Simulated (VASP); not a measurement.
## Energy of Mo₃Si along an even scaling of the cell

System: Mo₃Si (Pm-3n, 8 atoms in the cell).
Method: Kohn-Sham DFT of a periodic cell, PBEsol, VASP PAW PBE potentials, recommended, no spin polarisation (VASP 6.6.1).

The 7 runs differ only in the geometry, by an even scaling of the cell at fixed fractional positions. The structure derives from an entry of the Crystallography Open Database.

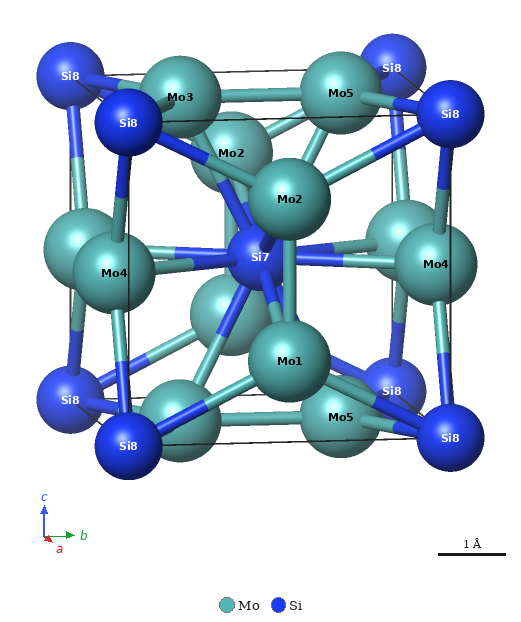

Figure 1. The structure of run 4 (ball-and-stick view of the cell of the calculation, seen slightly off an axis; atoms are numbered from 1 in the order of the input). An atom can appear more than once, as a periodic image.

### INCAR of run 4
```
SYSTEM = SiMo3
  PREC = Accurate
  ENCUT = 520
  EDIFF = 1E-7
  ISMEAR = -1
  SIGMA = 0.05
  LREAL = .False.
  LASPH = .True.
  NELM = 60
  ALGO = Normal
  ISIF = 2
  LWAVE = .False.
  LCHARG = .False.
  GGA = PS
  NBANDS = 56
  KPAR = 2
```

### KPOINTS of run 4
```
regular mesh
0
Gamma
  6 6 6
  0 0 0
```

### POSCAR of run 4
```
SiMo3
1.0
    4.8890000000      0.0000000000      0.0000000000
    0.0000000000      4.8890000000      0.0000000000
    0.0000000000      0.0000000000      4.8890000000
Mo Si
6 2
Direct
    0.0000000000      0.5000000000      0.2500000000
    0.0000000000      0.5000000000      0.7500000000
    0.5000000000      0.2500000000      0.0000000000
    0.7500000000      0.0000000000      0.5000000000
    0.5000000000      0.7500000000      0.0000000000
    0.2500000000      0.0000000000      0.5000000000
    0.5000000000      0.5000000000      0.5000000000
    0.0000000000      0.0000000000      0.0000000000
```

Command:
```bash
cat potpaw_PBE.64/Mo_sv/POTCAR potpaw_PBE.64/Si/POTCAR > POTCAR
mpirun -np 2 vasp_std > vasp.out
```

Run 6 differs from it as follows:
```diff
-    4.8890000000      0.0000000000      0.0000000000
-    0.0000000000      4.8890000000      0.0000000000
-    0.0000000000      0.0000000000      4.8890000000
+    4.9533363253      0.0000000000      0.0000000000
+    0.0000000000      4.9533363253      0.0000000000
+    0.0000000000      0.0000000000      4.9533363253
```

### Results, with one run withheld

| run | volume per atom (Å³) | free energy per atom, from the lowest run given (meV) | pressure (GPa) |
| --- | --- | --- | --- |
| 1 | 13.731 | 27.64 | 13.97 |
| 2 | 14.023 | 8.13 | 7.39 |
| 3 | 14.315 | 0.00 | 1.49 |
| 4 | 14.607 | 2.07 | −3.80 |
| 5 | 14.899 | 13.27 | −8.55 |
| 6 | 15.192 | ? | ? |
| 7 | 15.484 | 59.49 | −16.64 |

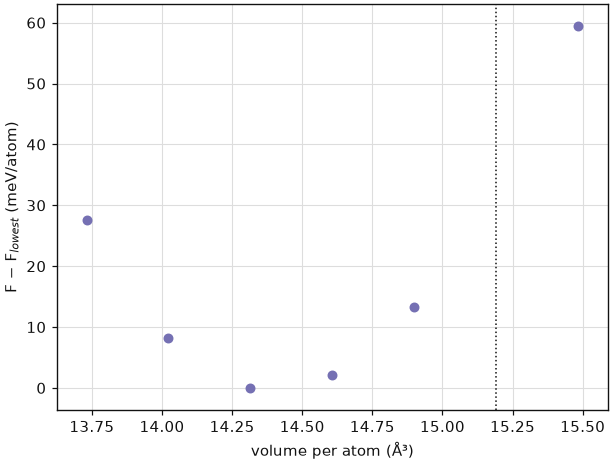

Figure 2. Free energy per atom of the runs given; the dotted line marks run 6.

Fit the runs given and predict run 6.

A cubic polynomial in V^(−2/3) (the Birch–Murnaghan form), fitted to the 6 runs given, misses them by under 0.01 meV per atom. With x = V^(−2/3) − 0.16824 Å⁻², it reads F = 0.10012 − 1373.7 x + 9.4318e+05 x² + 1.1683e+06 x³ (meV per atom). At run 6 it gives 32.74 meV per atom, and the run itself gives 32.70. The slope of the fit gives a pressure −dF/dV of −12.74 GPa there, and the run prints −12.81 GPa. The two needn't agree exactly: the fit is approximate, and the printed stress carries an error of its own. The fit has its minimum at 14.398 Å³ per atom, where V d²F/dV² gives 267 GPa: the bulk modulus at this level, since symmetry fixes the shape and the positions.

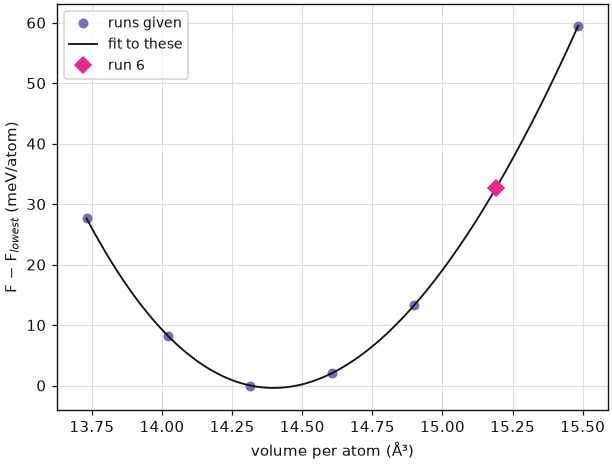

Figure 3. The fit and the withheld run.

### OSZICAR and lines of OUTCAR (run 6)
```
N       E                     dE             d eps       ncg     rms          rms(c)
DAV:   1     0.110955922367E+04    0.11096E+04   -0.56190E+04  2264   0.168E+03
DAV:   2    -0.393807903360E+02   -0.11489E+04   -0.11186E+04  2408   0.523E+02
DAV:   3    -0.885101734351E+02   -0.49129E+02   -0.47524E+02  2936   0.962E+01
DAV:   4    -0.896023343996E+02   -0.10922E+01   -0.10781E+01  2744   0.118E+01
DAV:   5    -0.896222307652E+02   -0.19896E-01   -0.19856E-01  2696   0.159E+00    0.418E+01
DAV:   6    -0.852549825681E+02    0.43672E+01   -0.16104E+01  2496   0.180E+01    0.104E+01
DAV:   7    -0.849079762000E+02    0.34701E+00   -0.95987E-01  2848   0.407E+00    0.319E+00
DAV:   8    -0.848412431657E+02    0.66733E-01   -0.15947E-01  2568   0.128E+00    0.662E-01
DAV:   9    -0.848397842332E+02    0.14589E-02   -0.80020E-03  2728   0.331E-01    0.336E-01
DAV:  10    -0.848395445081E+02    0.23973E-03   -0.94151E-04  2792   0.177E-01    0.141E-01
DAV:  11    -0.848395612235E+02   -0.16715E-04   -0.61598E-05  2768   0.393E-02    0.265E-02
DAV:  12    -0.848395576756E+02    0.35480E-05   -0.13688E-05  2584   0.204E-02    0.388E-03
DAV:  13    -0.848395572449E+02    0.43063E-06   -0.53778E-07  2376   0.272E-03    0.148E-03
DAV:  14    -0.848395571572E+02    0.87723E-07   -0.77914E-08  1560   0.111E-03
   1 F= -.84839557E+02 E0= -.84820287E+02  d E =-.385395E-01
[... from OUTCAR:]
  free energy    TOTEN  =       -84.83955716 eV
  energy without entropy =      -84.80101764  energy(sigma->0) =      -84.82028740
 E-fermi :  12.0377     XC(G=0): -13.0233     alpha+bet :-19.3722
  free  energy   TOTEN  =       -84.8395571572 eV
  energy  without entropy=      -84.8010176398  energy(sigma->0) =      -84.82028740
```

Wall times with 8 atoms in the input: PBEsol equation of state (5 runs), 38 to 49 s each; PBEsol single point, 40 s. They ran on 2 MPI ranks of AMD EPYC 9R45 (Zen 5). This isn't a like-for-like benchmark. The hosts were shared, so the times are rough.
